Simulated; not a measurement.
## ScCuO2: band-structure calculation (part 2 of 2)

The same run, continued: ScCuO2 (R-3m, 4 atoms in the cell); DFT, HSE06, plane waves, PAW, no spin polarisation; cutoff 420 eV, 6×6×6 k-mesh, fixed occupations. The structure derives from an entry of the Crystallography Open Database. The geometry comes from this level: r2SCAN.

Geometry of the input (Å; fractional positions):
```
1.6079  0.9283  5.6769
-1.6079  0.9283  5.6769
0.0000  -1.8567  5.6769
Sc 0.5000  0.5000  0.5000
Cu 0.0000  0.0000  0.0000
O  0.1070  0.1070  0.1070
O  0.8930  0.8930  0.8930
```

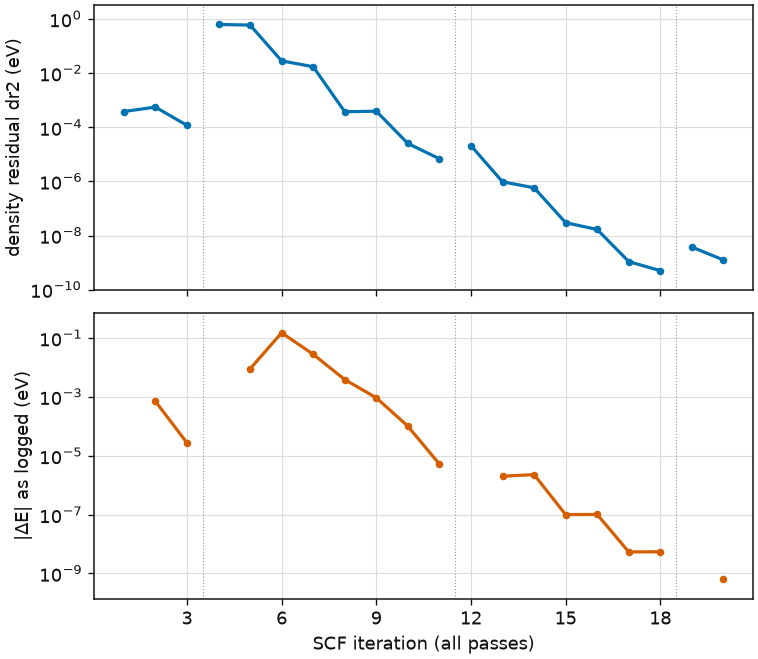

*Convergence of the self-consistent field: density residual dr2 and size of the energy change against the SCF iteration. The run starts with a semilocal functional; after that each stretch between dotted lines is one SCF of the hybrid functional between two exact rebuilds of the exchange operator by the outer loop. Early passes are stopped at a loose threshold.*

The passes take 3, 8, 7 and 2 iterations.

```
hybrid outer 3: dexx = +2.441e-9 eV, tail = 2.81e-9 eV, Δε = 1.40e-4 eV (about 3.59e-5 eV left of the loop's levels), ΔF = 3.48e-4 eV/Å (tail 3.43e-4)
the search or the solves at the SCF's close seem to have found levels that the self-consistency loop had missed (the run counts 2). By its estimate they hold under 1e-12 electrons; where the run keeps them, the occupations were computed again with them
NSCF: frozen V_eff on 9 k-points
hybrid SCF converged: 3 outer / 17 inner (+3 warm-up), last move |dexx| = 2.44e-9 eV, tail = 2.81e-9 eV
Stability not checked: this state was not tested for a lower state beside it, because the functional holds exact exchange (a hybrid, or Hartree-Fock), whose exchange loop this test does not read (fock_operator; see scf.lower_state_search)
Free energy (F): -9899.628188 eV
Frozen-core exchange: fock
Harris-Foulkes:  -9899.628188 eV  (|F-HF|=3.37e-10)
Internal energy: -9899.628188 eV  (E = F + TS)
E sigma→0 (E₀):  -9899.628188 eV
Fermi energy:    8.716522 eV
--- Per-component energies (eV) ---
  E_band       = -732.421373
  E_kinetic    = 917.223370
  E_local      = -6617.010979  (includes V_loc(G=0)·N_el)
  E_nonlocal   = 574.416549
  E_hartree    = 2802.467100
  E_xc         = -274.648272
  E_vxc        = -345.273301  (∫ρ·V_xc dr)
  E_exx        = -182.196663  (= α·E_x^exact, valence–valence)
  E_paw        = -2829.036899  (= ΣΔE_a)
  E_vpaw       = -502.321253  (= ΣTr[D̂ρ^β])
  E_aug_tail   = 0.005130  (compensation charges beyond the density's cutoff)
  E_ewald      = -4290.406349
  E_core_change = -0.441175  (= ΣΔE_core)
  E_smearing   = -0.000000  (= −TS)
  E_closure    = -0.000000  (closes the sum)
  Σ components = -9899.628188   (vs F -9899.628188, Δ=-1.82e-12)
--- Forces (eV/Å), atoms counted from 1 ---
  atom   1  Sc    -0.00000000     0.00000000    -0.00000000
  atom   2  Cu    -0.00000000    -0.00000000     0.00000000
  atom   3  O     -0.00000000     0.00000000     0.20927714
  atom   4  O      0.00000000    -0.00000000    -0.20927714
  max |Σ_I F_I| component: 5.55e-17 eV/Å
--- Stress (GPa, compression-positive) ---
        0.414616       0.000000       0.000000
        0.000000       0.414616       0.000000
        0.000000       0.000000       1.536932
  P = ⅓ Tr σ = 0.7887 GPa (7.887 kbar)
--- Band table (eV; the first three rows and the last of 32) ---
  k-point 0: bands = ["-107.7239", "-63.6977", "-63.4640", "-63.4640", "-43.6830", "-20.9203", "-20.5306", "-20.5306", "-11.8141", "-10.4081", "1.6391", "3.7058", "3.7058", "5.3266", "5.6433", "6.2719", "6.2719", "6.5637", "6.5637", "7.0039", "7.0039", "12.7956", "13.8189", "13.8189", "14.7465", "17.0338"]
  k-point 1: bands = ["-107.7239", "-63.6979", "-63.4652", "-63.4644", "-43.6670", "-20.8752", "-20.7121", "-20.5600", "-11.5321", "-10.5398", "1.9551", "3.3766", "3.8602", "5.0386", "5.5569", "5.8795", "6.3198", "6.6511", "6.6858", "7.1402", "7.1471", "13.1499", "13.7197", "14.2097", "14.7064", "16.1439"]
  k-point 2: bands = ["-107.7237", "-63.6982", "-63.4677", "-63.4651", "-43.6347", "-21.0605", "-20.7717", "-20.6181", "-11.0619", "-10.7189", "2.5787", "3.1066", "3.9922", "4.2133", "5.2110", "5.2507", "6.2361", "6.9102", "7.3675", "7.3871", "7.6790", "13.0827", "14.0056", "14.5762", "14.8559", "16.1971"]
  k-point 31: bands = ["-107.7240", "-63.6977", "-63.4640", "-63.4640", "-43.6830", "-20.9235", "-20.5307", "-20.5307", "-11.6285", "-10.6473", "2.9663", "3.5647", "4.0394", "4.0394", "5.1919", "5.1919", "5.6972", "6.5668", "6.5668", "7.8808", "7.8808", "13.7918", "13.7918", "14.1951", "14.3751", "16.2523"]
```

File bands.tsv
```
# k_distance	band_0	band_1	band_2	band_3	band_4	band_5	band_6	band_7	band_8	band_9	band_10	band_11	band_12	band_13	band_14	band_15	band_16	band_17	band_18	band_19	band_20	band_21	band_22	band_23	band_24	band_25
# fermi_ev = 8.716522
# lock_threshold_ev = 1e-6
# [0, 0, 0] at k_distance = 0.000000
# [0.5, 0.5, 0.5] at k_distance = 0.553403
# [0.8155052536, 0.1844947464, 0.5] at k_distance = 1.786278
# [0.5, -0.1844947464, 0.1844947464] at k_distance = 2.174444
# [0.5, 0, 0] at k_distance = 2.895380
# [0.3422473732, -0.3422473732, 0] at k_distance = 3.589700
# [0.6577526268, 0, 0.3422473732] at k_distance = 3.963536
# [0.5, 0, 0.5] at k_distance = 4.579973
# [0, 0, 0.5] at k_distance = 5.722990
# levels_relative_to = fermi_ev
# free_energy_ev = -9899.628188
# largest_residual_norms_ev = 5.155e-5 1.334e-4 1.284e-4 1.393e-4 1.018e-4 2.455e-4 5.198e-4 5.488e-4 2.374e-4 3.260e-4 1.316e-3 9.270e-4 8.569e-4 7.786e-4 1.508e-3 6.883e-4 7.667e-4 5.731e-4 4.034e-4 1.034e-3 1.324e-3 6.553e-4 1.182e-3 8.759e-4 8.108e-4 9.959e-4
0.000000	-116.440471	-72.414248	-72.180527	-72.180527	-52.399551	-29.636820	-29.247167	-29.247167	-20.530658	-19.124634	-7.077383	-5.010762	-5.010762	-3.389923	-3.073195	-2.444587	-2.444587	-2.152827	-2.152827	-1.712578	-1.712578	4.079080	5.102360	5.102360	6.030001	8.317267
0.553403	-116.440494	-72.414200	-72.180531	-72.180531	-52.399524	-29.640024	-29.247200	-29.247200	-20.345051	-19.363820	-5.750249	-5.151835	-4.677163	-4.677163	-3.524632	-3.524632	-3.019290	-2.149685	-2.149685	-0.835714	-0.835714	5.075267	5.075267	5.478610	5.658591	7.535783
1.786278	-116.440089	-72.414972	-72.184384	-72.183914	-52.327180	-29.740713	-29.663461	-29.422582	-19.622063	-19.351942	-5.835419	-5.392591	-4.877024	-4.744222	-3.977514	-3.817976	-2.088342	-1.980931	-1.567418	-1.268732	-0.008020	4.745587	5.713326	5.941514	6.175131	7.297319
2.174444	-116.440089	-72.414972	-72.184384	-72.183914	-52.327180	-29.740713	-29.663461	-29.422582	-19.622063	-19.351942	-5.835419	-5.392591	-4.877024	-4.744222	-3.977514	-3.817976	-2.088342	-1.980931	-1.567418	-1.268732	-0.008020	4.745587	5.713326	5.941514	6.175131	7.297319
2.895380	-116.440118	-72.414854	-72.185411	-72.182052	-52.334940	-29.936732	-29.439109	-29.363378	-19.773843	-19.295710	-5.983997	-5.772517	-4.638056	-4.092088	-4.046713	-4.007765	-2.555883	-1.690096	-1.278897	-1.200590	-0.055028	3.596833	5.258950	6.379172	6.615535	7.702260
3.589700	-116.440076	-72.414953	-72.184287	-72.184030	-52.326924	-29.723833	-29.683383	-29.422041	-19.606066	-19.365606	-5.838723	-5.205797	-5.144245	-4.660145	-4.088749	-3.713418	-2.066704	-2.000215	-1.573984	-1.258946	-0.002527	4.706377	5.759278	5.886783	6.311721	7.279127
3.963536	-116.440076	-72.414953	-72.184287	-72.184030	-52.326924	-29.723833	-29.683383	-29.422041	-19.606066	-19.365606	-5.838723	-5.205797	-5.144245	-4.660145	-4.088749	-3.713418	-2.066704	-2.000215	-1.573984	-1.258946	-0.002527	4.706377	5.759278	5.886783	6.311721	7.279127
4.579973	-116.440132	-72.414875	-72.185421	-72.182056	-52.334954	-29.934906	-29.439027	-29.363326	-19.965449	-19.086418	-6.517203	-5.271054	-4.764015	-4.607485	-3.458171	-3.279829	-2.580965	-1.721526	-1.690900	-1.496243	-0.208525	4.670040	4.754365	5.857617	6.391319	7.186231
5.722990	-116.440118	-72.414854	-72.185411	-72.182052	-52.334940	-29.936732	-29.439109	-29.363378	-19.773843	-19.295710	-5.983997	-5.772517	-4.638056	-4.092088	-4.046713	-4.007765	-2.555883	-1.690096	-1.278897	-1.200590	-0.055028	3.596833	5.258950	6.379172	6.615535	7.702260
```

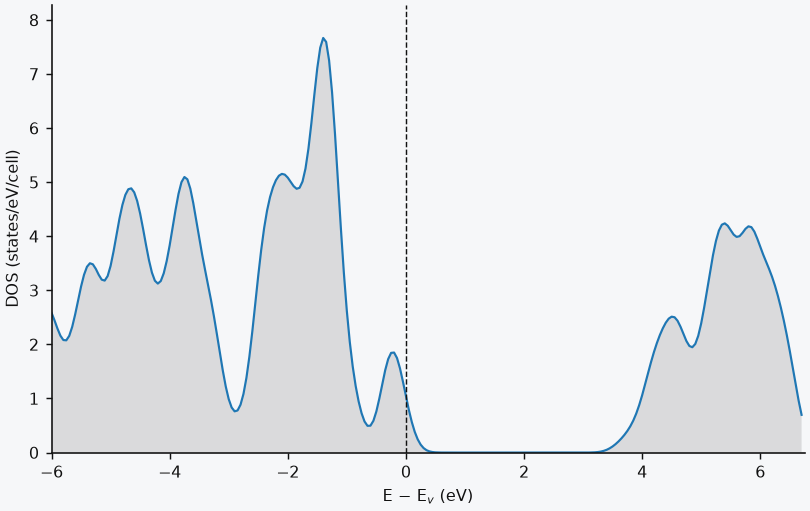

*Density of states (the curve is built from the levels of the k mesh with Gaussians 0.4 eV wide, which also blur the band edges), with energies from the valence-band top.*

There is a gap of 3.60 eV on the k-point mesh. Small ripples come from the finite k-point mesh.

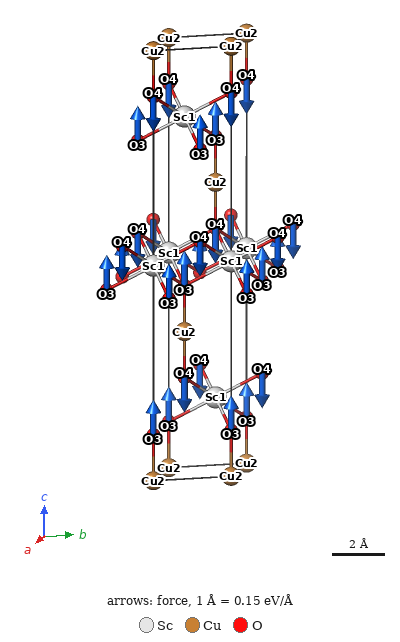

*Forces on the atoms as blue arrows (ball-and-stick view of the cell 3 times as large as that of the calculation, set on its symmetry axes, seen slightly off an axis; bonded neighbours outside the cell are drawn too; atoms are numbered from 1 in the order of the input).*

The largest act on O3, O4 (0.21 eV/Å). The geometry is not a stationary point of this energy.

Results in brief

| quantity | value |
| --- | --- |
| outcome | converged |
| space group (tolerance 0.01 Å) | R-3m (166) |
| electrons treated | 42 |
| free energy | −9899.6282 eV |
| Fermi energy | 8.717 eV |
| gap on the k-point mesh | 3.60 eV |
| pressure | 0.79 GPa |
| largest force (length of the vector) | 0.209 eV/Å |
| wall time | 2.4 min (CPU time 4.7 min) |
| peak memory | 1.8 GiB |

Notes

Warnings of the run: the exchange loop's threshold is looser than advised for the stress; the SCF threshold is looser than advised for the printed stress.
